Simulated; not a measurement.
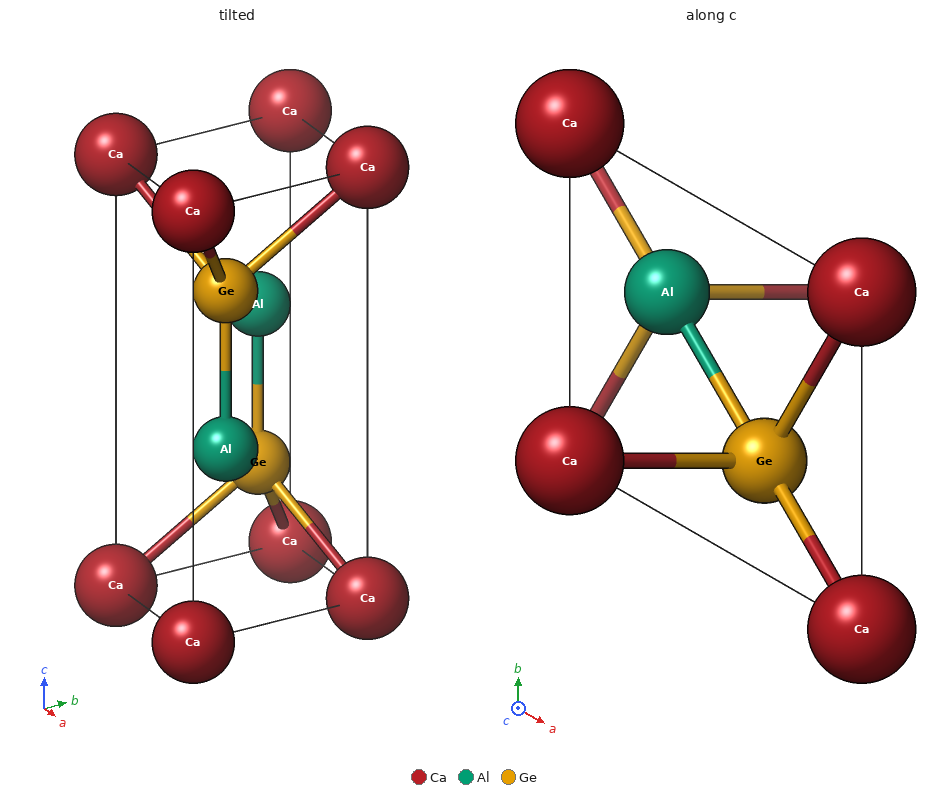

View slightly off an axis and along the c axis, drawn as a ball-and-stick model. The parallelepiped is the conventional unit cell.

Pairs joined by sticks: Al–Ge up to 3.13 Å, Ca–Ge up to 3.85 Å (cut-off distances).

Determine the stoichiometry.

Answer. CaAl2Ge2. The cell holds 1 Ca, 2 Al, 2 Ge, counting shared atoms by their share.

Lattice type?

Answer. Primitive hexagonal lattice; the crystal system is trigonal.

Which space group does it belong to?

Answer. P-3m1 (No. 164), with Ca on 1a, Al on 2d and Ge on 2d.

Structure type?

Answer. CaAl₂Si₂ type.

How far does the bonding extend?

Answer. With all bonds counted the structure is a three-dimensional framework. Leaving out the bonds to Ca, what remains is AlGe layers parallel to (001).

Provenance: a structure based on an entry of the Crystallography Open Database. Earlier steps of the study may have refined or changed the cell and positions. It was run through an electronic-structure code as a DFT input.

Timing: a run of the PBE single point behind this (5 atoms in its input) took 2.6 s on one thread of Intel Xeon Platinum 8488C (Sapphire Rapids), with a peak memory of 0.41 GiB. The host was shared, and the program was a development build.
